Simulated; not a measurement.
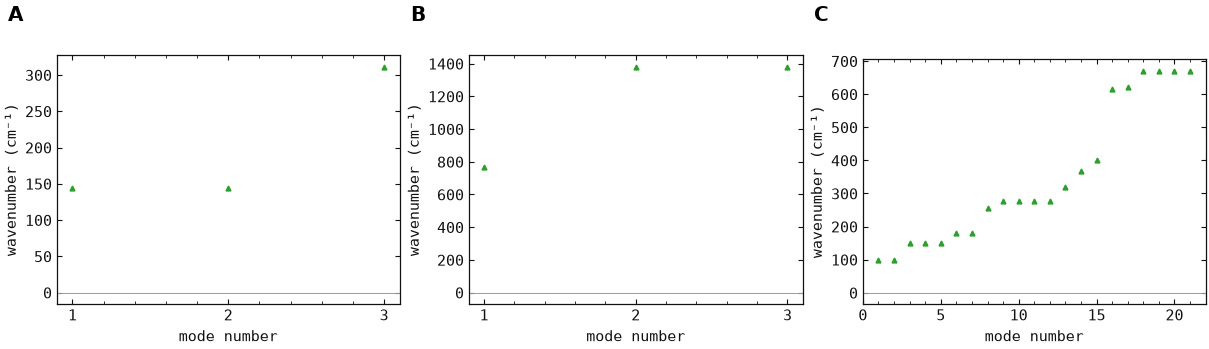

Each panel shows the zone-centre optical phonon frequencies (the three acoustic modes are left out) for one of these solids: Al, P6_3/mmc (No. 194), 16.0 Å³/atom; BN, R3m (No. 160), 9.1 Å³/atom; Ti₂AlC, P6_3/mmc (No. 194), 13.3 Å³/atom.

Computed with an electronic-structure code: harmonic phonon frequencies at the zone centre with atoms at rest in the given cell, without the long-range term of polar modes, the three translations left out, imaginary frequencies are negative; plane waves with PAW datasets, Γ-centred k mesh. Level: LDA, no spin polarisation.

**Which panel belongs to which solid?**

A is Al (modes from 144.5 to 311.5 cm⁻¹); B is BN (modes from 768.4 to 1381.8 cm⁻¹); C is Ti₂AlC (modes from 98.3 to 671.7 cm⁻¹).

For Al, limits of the calculation: metal sensitive to the k mesh.

For BN, limits of the calculation: symmetry narrowed by fft grid.

For Ti₂AlC, limits of the calculation: metal sensitive to the k mesh.

Cost: 3 timed runs behind this (LDA phonon) took 12 s to 1.9 min of wall time each, on 1 to 2 threads of various AMD EPYC and Intel Xeon processors. The hosts were shared, and the program was a development build.
